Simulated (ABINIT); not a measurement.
Geometry relaxation of CeIn3 (part 4 of 4)

The same run, continued: CeIn3 (Pm-3m, 4 atoms in the cell); Kohn-Sham DFT of a periodic cell, LDA, JTH PAW LDA v2.0 sp, spin-polarised (ABINIT 10.8.3); cutoff 544.23 eV, 4×4×4 k-mesh, fermi-dirac of 0.05 eV, collinear spins. The structure derives from an entry of the Crystallography Open Database.

Geometry of the input (Å; fractional positions):
```
4.6907  0.0000  0.0000
0.0000  4.6907  0.0000
0.0000  0.0000  4.6907
Ce 0.0000  0.0000  0.0000
In 0.5000  0.5000  0.0000
In 0.5000  0.0000  0.5000
In 0.0000  0.5000  0.5000
```

Trajectory as extended XYZ, continued:
```
4
Lattice="4.5897 0.0000 0.0000 0.0000 4.5897 0.0000 0.0000 0.0000 4.5897" Properties=species:S:1:pos:R:3:forces:R:3 step=4 energy=-1250.95698
Ce    0.0000    0.0000    0.0000    0.0000   0.0000   0.0000
In    2.2948    2.2948    0.0000    0.0000   0.0000   0.0000
In    2.2948    0.0000    2.2948    0.0000   0.0000   0.0000
In    0.0000    2.2948    2.2948    0.0000   0.0000   0.0000
```

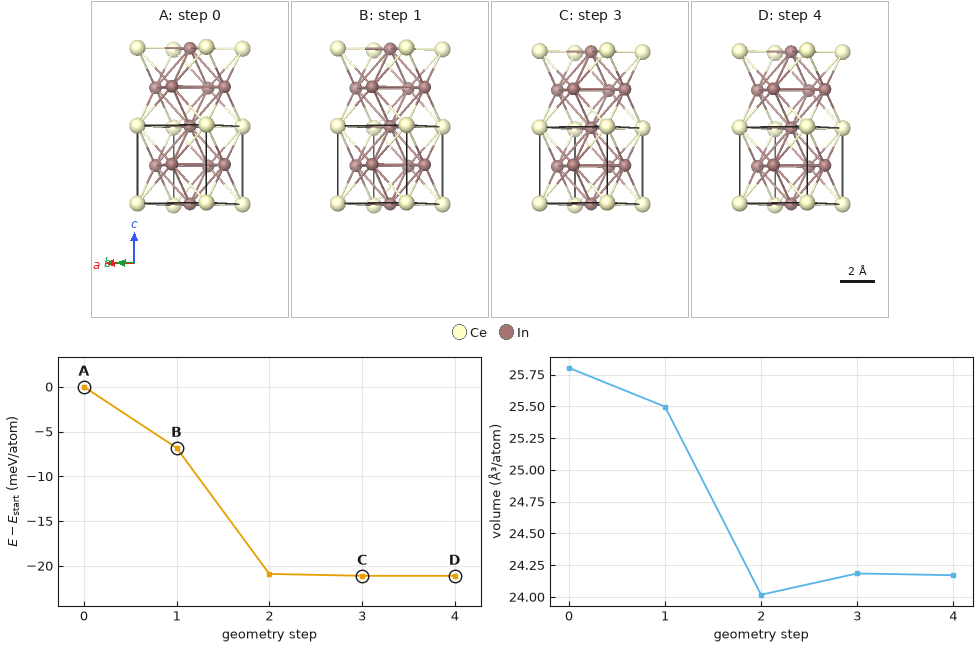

Fig. 1: Frames of the relaxation (ball-and-stick view of the cell of the calculation, repeated 1 × 1 × 2, seen at an oblique angle) above the curves, on which the letters mark them (steps are counted from 0).

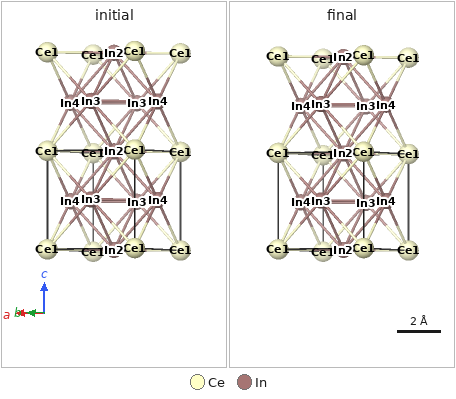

Fig. 2: Before (left) and after (right) the relaxation, at one scale (ball-and-stick view of the cell of the calculation, repeated 1 × 1 × 2, seen at an oblique angle). After 4 geometry steps the energy has fallen by 21.1 meV per atom. All forces vanish by symmetry, so only the cell relaxes. The atoms keep their places relative to the cell (all moves are under 0.005 Å). The volume changes by −6.3 %, with a = b = c 4.691 → 4.590 Å (−2.2 %). Among the contacts that change: Ce1–In2 3.317 → 3.245 Å, In2–In3 3.317 → 3.245 Å. The space group stays Pm-3m (No. 221). (Atoms are counted from 1 in the order of the input.)

Time and hardware: the LDA cell relaxation behind this (4 atoms in its input) took 1.9 min on 4 MPI ranks of Arm Neoverse V2. Command: `mpirun --bind-to none -np 4 abinit run.abi > log 2>&1`. The host was shared with other jobs, which can slow a run.
